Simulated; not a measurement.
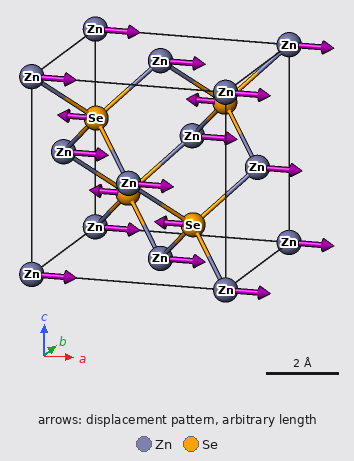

The lowest optical mode of crystalline ZnSe, space group F-43m (No. 216), at the zone centre. The purple arrows are the displacements of the atoms (eigenvector over the root of the mass), of arbitrary overall length and sign. The picture is a ball-and-stick view of the conventional cell (4 times the calculation's cell), seen slightly off an axis. Lengths and directions refer to the drawn axes.

The calculation used DFT PBE, scalar-relativistic, plane waves, PAW. Settings: plane-wave cutoff 420 eV; k-point mesh 8 × 8 × 8; occupations fixed; no spin polarisation.

Frequencies are those without the non-analytic (LO–TO) term.

Q: Is this crystal at a minimum with respect to the drawn distortion?

A: Yes: this softest mode has a real frequency, and so have all others here. That speaks for this wave vector alone: the rest of the zone isn't judged here. This is the T₂ mode (triply degenerate; one member of the set is drawn) at 195 cm⁻¹, the only optical level, infrared- and Raman-active by symmetry. The Zn sublattice moves against the Se sublattice, along a; the kinetic energy is shared as Zn 55 %, Se 45 %. Its infrared intensity is 8.6 (D/Å)²/amu for the set. The value is the transverse one; the longitudinal partner lies at 235 cm⁻¹.

Timing: the PBE phonon run behind this took 8.8 min of wall time on one thread of Arm Neoverse V1, with a peak memory of 1.2 GiB. Command: `dft run input.yaml --threads 1 --pin off --max-ram 2560MiB --backend cpu --events-out ev --progress --plain --runs-dir out`. The host was shared with other jobs. The program was a development build.
